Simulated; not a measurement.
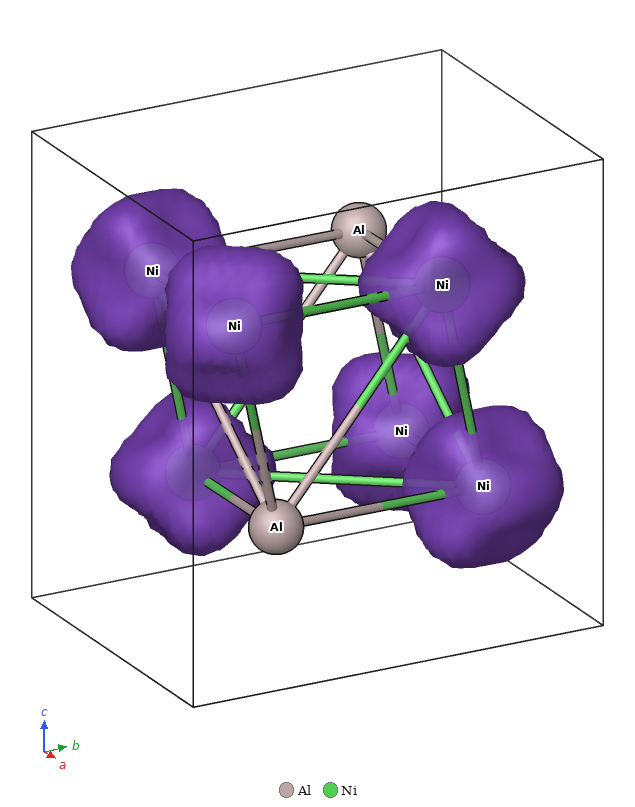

AlNi3. Isosurfaces of the spin density at +0.06 (orange) and −0.06 e/Å³ (purple), seen slightly off an axis. Sticks mark near contacts.

Space group P6₃/mmc; a cell that goes back to a database of computed crystals (as listed there, or changed since), not necessarily the ambient phase; spin-polarised.

Theory: DFT r2SCAN, scalar-relativistic, plane waves, PAW.

In a PAW calculation such maps are meaningful between the atoms, not at the nuclei.

```
Al Ni
1.0
     5.01008    0.00000    0.00000
    -2.50504    4.33885    0.00000
     0.00000    0.00000    4.04077
Al Ni
2 6
Direct
  0.66667 0.33333 0.25000
  0.33333 0.66667 0.75000
  0.32867 0.16434 0.75000
  0.83566 0.16434 0.75000
  0.83566 0.67133 0.75000
  0.67133 0.83566 0.25000
  0.16434 0.83566 0.25000
  0.16434 0.32867 0.25000
```

Question: Where is the spin, and how is it ordered?

Answer: The largest spin moments sit on Ni: −0.3 μB (×6) in one cell of 8 atoms: parallel moments (a ferromagnetic arrangement) in this solution. The cell of the calculation (8 atoms) carries 1.6 μB of net spin moment. Only one sign reaches the isovalue.

The r2SCAN single point behind this (8 atoms in its input) needed 2.6 min of wall time on 2 threads of Arm Neoverse V2, with a peak memory of 1.3 GiB. Command: `dft run input.yaml --threads 2 --pin off --max-ram 5120MiB --backend cpu --events-out ev --progress --plain --runs-dir out`. The host was shared, so the time is rough. The program was a development build.
